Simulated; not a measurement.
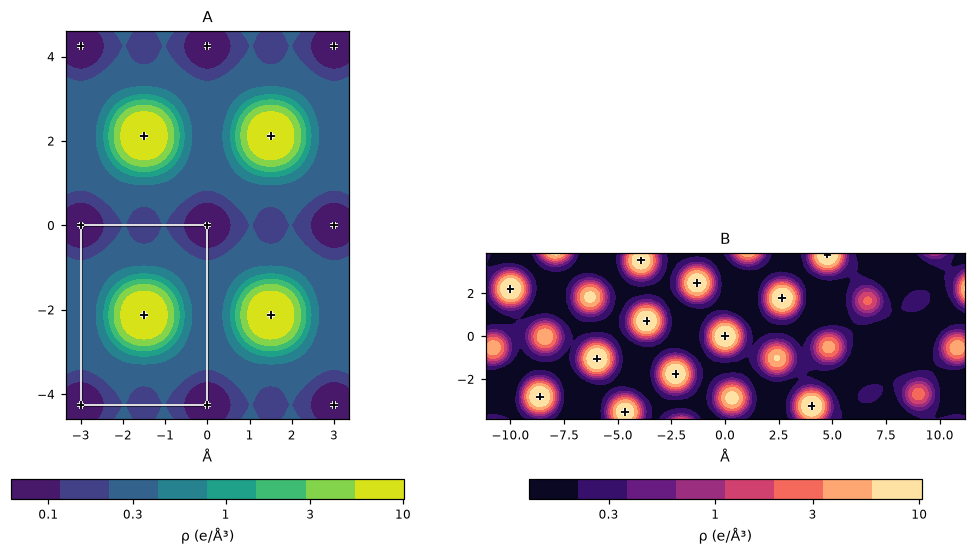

The valence charge density (pseudo) of 2 systems, each on a plane through atoms (crosses mark nuclei in the plane).

These are results of DFT PBE, scalar-relativistic, plane waves, PAW, not measurements.

System 1: Ti (interface cell), the (111) plane of the calculation cell. Computed pressure about −3 GPa in this cell; computed without spin polarisation.

System 2: AlRu, the (011) plane of the conventional cell. Space group Pm-3m; computed without spin polarisation.

```xyz
2
Lattice="3.0041 0.0000 0.0000 0.0000 3.0041 0.0000 0.0000 0.0000 3.0041" Properties=species:S:1:pos:R:3 pbc="T T T"
Al    0.0000    0.0000    0.0000
Ru    1.5020    1.5020    1.5020
```

> Which map belongs to which system?

Panel A is system 2, AlRu: the plane holds Al and Ru. Al–Ru (2.60 Å): the density is about 0.35 e/Å³ at the midpoint. Panel B is system 1, Ti: the plane holds Ti. Ti–Ti (2.81 Å): ρ is about 0.2 e/Å³ halfway.

Timing: of two timed runs behind this (PBE cell relaxation; inputs of 2 to 20 atoms), the shorter took 7 s of wall time and the longer 14 min, on 1 to 4 threads of AMD EPYC 9R45 (Zen 5) or Intel Xeon 6975P-C (Granite Rapids). The hosts were shared, so the times are rough. The program was a development build.
